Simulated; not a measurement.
## TiC: geometry relaxation (part 3 of 3)

TiC (slab, 24 atoms in the cell); DFT PBE, scalar-relativistic, plane waves, PAW, no spin polarisation; cutoff 420 eV, 4×4×1 k-mesh, Gaussian smearing of 0.1 eV. The structure derives from an entry of the Crystallography Open Database. The input holds or restrains some coordinates. It belongs to a series of runs on one base structure; here: clean slab, lower planes held.

Geometry of the input (Å; fractional positions):
```
6.1277  0.0000  0.0000
-3.0638  5.3067  0.0000
0.0000  0.0000  22.2540
C  0.1667  0.3333  0.3595
C  0.1667  0.8333  0.3595
C  0.6667  0.3333  0.3595
C  0.6667  0.8333  0.3595
Ti 0.3333  0.1667  0.4157
Ti 0.3333  0.6667  0.4157
Ti 0.8333  0.1667  0.4157
Ti 0.8333  0.6667  0.4157
C  0.5000  0.5000  0.4719
C  0.5000  0.0000  0.4719
C  -0.0000  0.5000  0.4719
C  0.0000  0.0000  0.4719
Ti 0.6667  0.3333  0.5281
Ti 0.6667  0.8333  0.5281
Ti 0.1667  0.3333  0.5281
Ti 0.1667  0.8333  0.5281
C  0.8333  0.6667  0.5843
C  0.8333  0.1667  0.5843
C  0.3333  0.6667  0.5843
C  0.3333  0.1667  0.5843
Ti -0.0000  0.5000  0.6405
Ti 0.0000  0.0000  0.6405
Ti 0.5000  0.5000  0.6405
Ti 0.5000  0.0000  0.6405
```

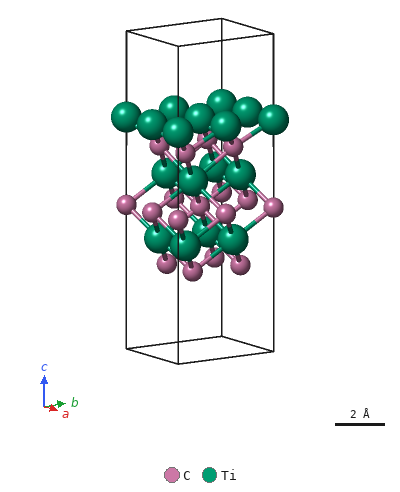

**Figure 1.** The geometry at step 3 of the log (ball-and-stick view of the cell of the calculation, with the vacuum cut short, seen slightly off an axis).

## Output, continued
```
--- Relaxed structure (5 steps of the walk, 5 accepted, 0 SCFs on fresh bases) ---
  F+E_penalty+E_count = -33004.31874653 eV   max|allowed force component| = 1.601e-2 eV/Å
  atoms:
    - { symbol: C, position: [0.16666666666666663, 0.3333333333333333, 0.3594853579999999] }
    - { symbol: C, position: [0.16666666666666652, 0.8333333333333333, 0.3594853579999999] }
    - { symbol: C, position: [0.6666666666666665, 0.3333333333333333, 0.3594853579999999] }
    - { symbol: C, position: [0.6666666666666665, 0.8333333333333333, 0.3594853579999999] }
    - { symbol: Ti, position: [0.33333333333333337, 0.16666666666666663, 0.4156912148] }
    - { symbol: Ti, position: [0.3333333333333333, 0.6666666666666665, 0.4156912148] }
    - { symbol: Ti, position: [0.8333333333333335, 0.16666666666666663, 0.4156912148] }
    - { symbol: Ti, position: [0.8333333333333335, 0.6666666666666665, 0.4156912148] }
    - { symbol: C, position: [0.49999999999999994, 0.4999999999999999, 0.4718970716] }
    - { symbol: C, position: [0.5, 0.0, 0.4718970716] }
    - { symbol: C, position: [-5.551115123125783e-17, 0.4999999999999999, 0.4718970716] }
    - { symbol: C, position: [0.0, 0.0, 0.4718970716] }
    - { symbol: Ti, position: [0.6666666666666665, 0.3333333333333333, 0.5266670598313464] }
    - { symbol: Ti, position: [0.6666666666666665, 0.8333333333333333, 0.5266670598313464] }
    - { symbol: Ti, position: [0.16666666666666663, 0.3333333333333333, 0.5266670598313464] }
    - { symbol: Ti, position: [0.16666666666666652, 0.8333333333333333, 0.5266670598313464] }
    - { symbol: C, position: [0.8333333333333335, 0.6666666666666665, 0.5878780932840638] }
    - { symbol: C, position: [0.8333333333333335, 0.16666666666666663, 0.5878780932840638] }
    - { symbol: C, position: [0.3333333333333333, 0.6666666666666665, 0.5878780932840638] }
    - { symbol: C, position: [0.33333333333333337, 0.16666666666666663, 0.5878780932840638] }
    - { symbol: Ti, position: [-5.551115123125783e-17, 0.4999999999999999, 0.6342829587945097] }
    - { symbol: Ti, position: [-1.3452183758698534e-18, -9.671114325093504e-19, 0.6342829587945097] }
    - { symbol: Ti, position: [0.49999999999999994, 0.4999999999999999, 0.6342829587945097] }
    - { symbol: Ti, position: [0.5, -9.671114325093288e-19, 0.6342829587945097] }
```

## Trajectory as extended XYZ (Å, eV, eV/Å), 5 frames, from step=1 to step=5
```
24
Lattice="6.1277 0.0000 0.0000 -3.0638 5.3067 0.0000 0.0000 0.0000 22.2540" Properties=species:S:1:pos:R:3:forces:R:3 step=1 energy=-33003.55694
C     0.0000    1.7689    8.0000    0.0000   0.0000   0.8803
C    -1.5319    4.4223    8.0000    0.0000   0.0000   0.8803
C     3.0638    1.7689    8.0000    0.0000   0.0000   0.8803
C     1.5319    4.4223    8.0000    0.0000   0.0000   0.8803
Ti    1.5319    0.8845    9.2508    0.0000   0.0000  -0.5648
Ti    0.0000    3.5378    9.2508    0.0000   0.0000  -0.5648
Ti    4.5958    0.8845    9.2508    0.0000   0.0000  -0.5648
Ti    3.0638    3.5378    9.2508    0.0000   0.0000  -0.5648
C     1.5319    2.6534   10.5016    0.0000   0.0000  -0.3198
C     3.0638    0.0000   10.5016    0.0000   0.0000  -0.3198
C    -1.5319    2.6534   10.5016    0.0000   0.0000  -0.3198
C     0.0000    0.0000   10.5016    0.0000   0.0000  -0.3198
Ti    3.0638    1.7689   11.7524    0.0000   0.0000  -0.0445
Ti    1.5319    4.4223   11.7524    0.0000   0.0000  -0.0445
Ti    0.0000    1.7689   11.7524    0.0000   0.0000  -0.0445
Ti   -1.5319    4.4223   11.7524    0.0000   0.0000  -0.0445
C     3.0638    3.5378   13.0032    0.0000   0.0000   1.7332
C     4.5958    0.8845   13.0032    0.0000   0.0000   1.7332
C     0.0000    3.5378   13.0032    0.0000   0.0000   1.7332
C     1.5319    0.8845   13.0032    0.0000   0.0000   1.7332
Ti   -1.5319    2.6534   14.2540    0.0000   0.0000  -1.6836
Ti    0.0000    0.0000   14.2540    0.0000   0.0000  -1.6836
Ti    1.5319    2.6534   14.2540    0.0000   0.0000  -1.6836
Ti    3.0638    0.0000   14.2540    0.0000   0.0000  -1.6836
24
Lattice="6.1277 0.0000 0.0000 -3.0638 5.3067 0.0000 0.0000 0.0000 22.2540" Properties=species:S:1:pos:R:3:forces:R:3 step=2 energy=-33004.11702
C     0.0000    1.7689    8.0000    0.0000   0.0000   0.9004
C    -1.5319    4.4223    8.0000    0.0000   0.0000   0.9004
C     3.0638    1.7689    8.0000    0.0000   0.0000   0.9004
C     1.5319    4.4223    8.0000    0.0000   0.0000   0.9004
Ti    1.5319    0.8845    9.2508    0.0000   0.0000  -0.5304
Ti    0.0000    3.5378    9.2508    0.0000   0.0000  -0.5304
Ti    4.5958    0.8845    9.2508    0.0000   0.0000  -0.5304
Ti    3.0638    3.5378    9.2508    0.0000   0.0000  -0.5304
C     1.5319    2.6534   10.5016    0.0000   0.0000  -0.2728
C     3.0638    0.0000   10.5016    0.0000   0.0000  -0.2728
C    -1.5319    2.6534   10.5016    0.0000   0.0000  -0.2728
C     0.0000    0.0000   10.5016    0.0000   0.0000  -0.2728
Ti    3.0638    1.7689   11.7536    0.0000   0.0000  -0.7481
Ti    1.5319    4.4223   11.7536    0.0000   0.0000  -0.7481
Ti    0.0000    1.7689   11.7536    0.0000   0.0000  -0.7481
Ti   -1.5319    4.4223   11.7536    0.0000   0.0000  -0.7481
C     3.0638    3.5378   13.0143    0.0000   0.0000   1.0299
C     4.5958    0.8845   13.0143    0.0000   0.0000   1.0299
C     0.0000    3.5378   13.0143    0.0000   0.0000   1.0299
C     1.5319    0.8845   13.0143    0.0000   0.0000   1.0299
Ti   -1.5319    2.6534   14.1346    0.0000   0.0000  -0.3830
Ti    0.0000    0.0000   14.1346    0.0000   0.0000  -0.3830
Ti    1.5319    2.6534   14.1346    0.0000   0.0000  -0.3830
Ti    3.0638    0.0000   14.1346    0.0000   0.0000  -0.3830
24
Lattice="6.1277 0.0000 0.0000 -3.0638 5.3067 0.0000 0.0000 0.0000 22.2540" Properties=species:S:1:pos:R:3:forces:R:3 step=3 energy=-33004.30844
C     0.0000    1.7689    8.0000    0.0000   0.0000   0.8952
C    -1.5319    4.4223    8.0000    0.0000   0.0000   0.8952
C     3.0638    1.7689    8.0000    0.0000   0.0000   0.8952
C     1.5319    4.4223    8.0000    0.0000   0.0000   0.8952
Ti    1.5319    0.8845    9.2508    0.0000   0.0000  -0.6180
Ti    0.0000    3.5378    9.2508    0.0000   0.0000  -0.6180
Ti    4.5958    0.8845    9.2508    0.0000   0.0000  -0.6180
Ti    3.0638    3.5378    9.2508    0.0000   0.0000  -0.6180
C     1.5319    2.6534   10.5016    0.0000   0.0000  -0.1119
C     3.0638    0.0000   10.5016    0.0000   0.0000  -0.1119
C    -1.5319    2.6534   10.5016    0.0000   0.0000  -0.1119
C     0.0000    0.0000   10.5016    0.0000   0.0000  -0.1119
Ti    3.0638    1.7689   11.7395    0.0000   0.0000  -0.2748
Ti    1.5319    4.4223   11.7395    0.0000   0.0000  -0.2748
Ti    0.0000    1.7689   11.7395    0.0000   0.0000  -0.2748
Ti   -1.5319    4.4223   11.7395    0.0000   0.0000  -0.2748
C     3.0638    3.5378   13.0825    0.0000   0.0000   0.1262
C     4.5958    0.8845   13.0825    0.0000   0.0000   0.1262
C     0.0000    3.5378   13.0825    0.0000   0.0000   0.1262
C     1.5319    0.8845   13.0825    0.0000   0.0000   0.1262
Ti   -1.5319    2.6534   14.1275    0.0000   0.0000  -0.0166
Ti    0.0000    0.0000   14.1275    0.0000   0.0000  -0.0166
Ti    1.5319    2.6534   14.1275    0.0000   0.0000  -0.0166
Ti    3.0638    0.0000   14.1275    0.0000   0.0000  -0.0166
24
Lattice="6.1277 0.0000 0.0000 -3.0638 5.3067 0.0000 0.0000 0.0000 22.2540" Properties=species:S:1:pos:R:3:forces:R:3 step=4 energy=-33004.31874
C     0.0000    1.7689    8.0000    0.0000   0.0000   0.8979
C    -1.5319    4.4223    8.0000    0.0000   0.0000   0.8979
C     3.0638    1.7689    8.0000    0.0000   0.0000   0.8979
C     1.5319    4.4223    8.0000    0.0000   0.0000   0.8979
Ti    1.5319    0.8845    9.2508    0.0000   0.0000  -0.7252
Ti    0.0000    3.5378    9.2508    0.0000   0.0000  -0.7252
Ti    4.5958    0.8845    9.2508    0.0000   0.0000  -0.7252
Ti    3.0638    3.5378    9.2508    0.0000   0.0000  -0.7252
C     1.5319    2.6534   10.5016    0.0000   0.0000  -0.1878
C     3.0638    0.0000   10.5016    0.0000   0.0000  -0.1878
C    -1.5319    2.6534   10.5016    0.0000   0.0000  -0.1878
C     0.0000    0.0000   10.5016    0.0000   0.0000  -0.1878
Ti    3.0638    1.7689   11.7205    0.0000   0.0000   0.0067
Ti    1.5319    4.4223   11.7205    0.0000   0.0000   0.0067
Ti    0.0000    1.7689   11.7205    0.0000   0.0000   0.0067
Ti   -1.5319    4.4223   11.7205    0.0000   0.0000   0.0067
C     3.0638    3.5378   13.0827    0.0000   0.0000  -0.0081
C     4.5958    0.8845   13.0827    0.0000   0.0000  -0.0081
C     0.0000    3.5378   13.0827    0.0000   0.0000  -0.0081
C     1.5319    0.8845   13.0827    0.0000   0.0000  -0.0081
Ti   -1.5319    2.6534   14.1154    0.0000   0.0000   0.0159
Ti    0.0000    0.0000   14.1154    0.0000   0.0000   0.0159
Ti    1.5319    2.6534   14.1154    0.0000   0.0000   0.0159
Ti    3.0638    0.0000   14.1154    0.0000   0.0000   0.0159
24
Lattice="6.1277 0.0000 0.0000 -3.0638 5.3067 0.0000 0.0000 0.0000 22.2540" Properties=species:S:1:pos:R:3:forces:R:3 step=5 energy=-33004.31875
C     0.0000    1.7689    8.0000    0.0000   0.0000   0.8978
C    -1.5319    4.4223    8.0000    0.0000   0.0000   0.8978
C     3.0638    1.7689    8.0000    0.0000   0.0000   0.8978
C     1.5319    4.4223    8.0000    0.0000   0.0000   0.8978
Ti    1.5319    0.8845    9.2508    0.0000   0.0000  -0.7251
Ti    0.0000    3.5378    9.2508    0.0000   0.0000  -0.7251
Ti    4.5958    0.8845    9.2508    0.0000   0.0000  -0.7251
Ti    3.0638    3.5378    9.2508    0.0000   0.0000  -0.7251
C     1.5319    2.6534   10.5016    0.0000   0.0000  -0.1877
C     3.0638    0.0000   10.5016    0.0000   0.0000  -0.1877
C    -1.5319    2.6534   10.5016    0.0000   0.0000  -0.1877
C     0.0000    0.0000   10.5016    0.0000   0.0000  -0.1877
Ti    3.0638    1.7689   11.7205    0.0000   0.0000   0.0067
Ti    1.5319    4.4223   11.7205    0.0000   0.0000   0.0067
Ti    0.0000    1.7689   11.7205    0.0000   0.0000   0.0067
Ti   -1.5319    4.4223   11.7205    0.0000   0.0000   0.0067
C     3.0638    3.5378   13.0827    0.0000   0.0000  -0.0078
C     4.5958    0.8845   13.0827    0.0000   0.0000  -0.0078
C     0.0000    3.5378   13.0827    0.0000   0.0000  -0.0078
C     1.5319    0.8845   13.0827    0.0000   0.0000  -0.0078
Ti   -1.5319    2.6534   14.1154    0.0000   0.0000   0.0160
Ti    0.0000    0.0000   14.1154    0.0000   0.0000   0.0160
Ti    1.5319    2.6534   14.1154    0.0000   0.0000   0.0160
Ti    3.0638    0.0000   14.1154    0.0000   0.0000   0.0160
```

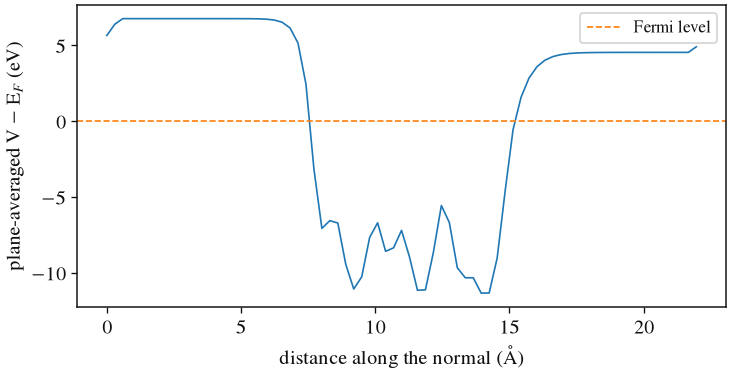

**Figure 2.** Plane average of the electrostatic potential energy of an electron across the cell, from the Fermi level. The vacuum level lies 4.53 eV above the Fermi level on the upper side and 6.76 eV on the lower.

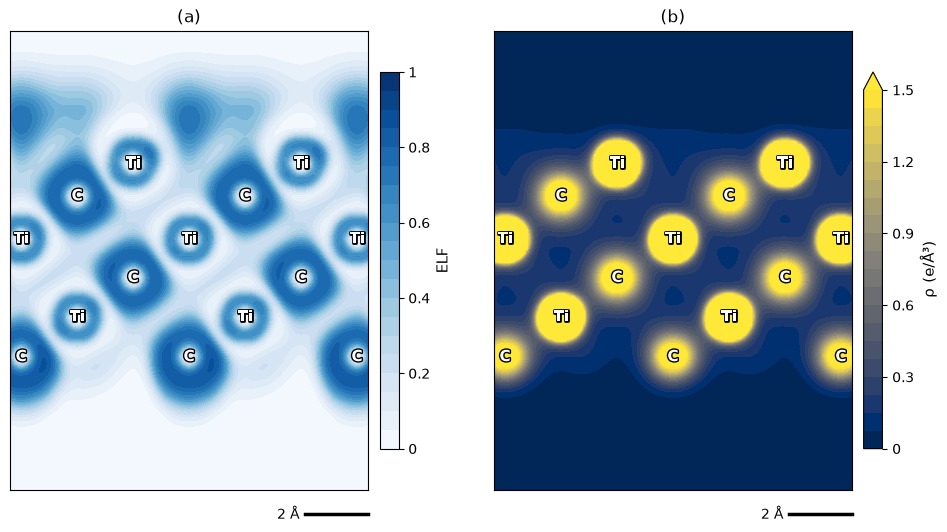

**Figure 3.** (a) electron localisation function; (b) valence charge density (pseudo) on the (110) plane of the calculation cell, a cut from vacuum to vacuum. Ti–C (2.05 Å): the density is about 0.66 e/Å³ at the midpoint; the ELF is about 0.30 at the midpoint; no shared pair; the contact is polar. Ti–C (2.17 Å): ρ at the midpoint is about 0.5 e/Å³; the ELF is about 0.25 at the midpoint; a polar contact without a shared pair, in a metal. Ti–C (2.23 Å): the density is about 0.44 e/Å³ at the midpoint; the ELF is about 0.25 at the midpoint (a polar contact without a shared pair, in a metal). The density dies away to nearly zero in the vacuum. The strong features right at Ti lie inside the PAW spheres (semicore, d or f shells) and say nothing about bonding. In a PAW calculation such maps are meaningful between the atoms, not at the nuclei.

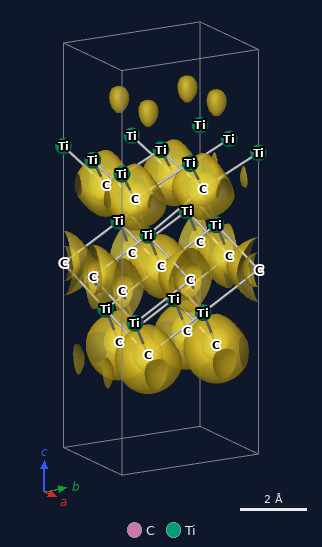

**Figure 4.** Isosurface of the ELF at 0.7 (yellow), seen slightly off an axis. Core shells and regions of very low density are left out. Sticks mark near contacts. Along the contacts the grid gives the following. Ti–C (2.05 Å): the ELF is about 0.30 at the midpoint; a polar contact without a shared pair, in a metal. Ti–C (2.15 Å): the ELF is about 0.25 at the midpoint; no shared pair; the contact is polar.

Cost: a run of the PBE relaxation behind this (24 atoms in its input) took 20 s on 4 threads of AMD EPYC 9R45 (Zen 5), with a peak memory of 1.7 GiB. Command: `dft run input.yaml --threads 4 --pin off --max-ram 10240MiB --backend cpu --events-out ev --progress --plain --runs-dir out`. The host was shared, and the program was a development build.
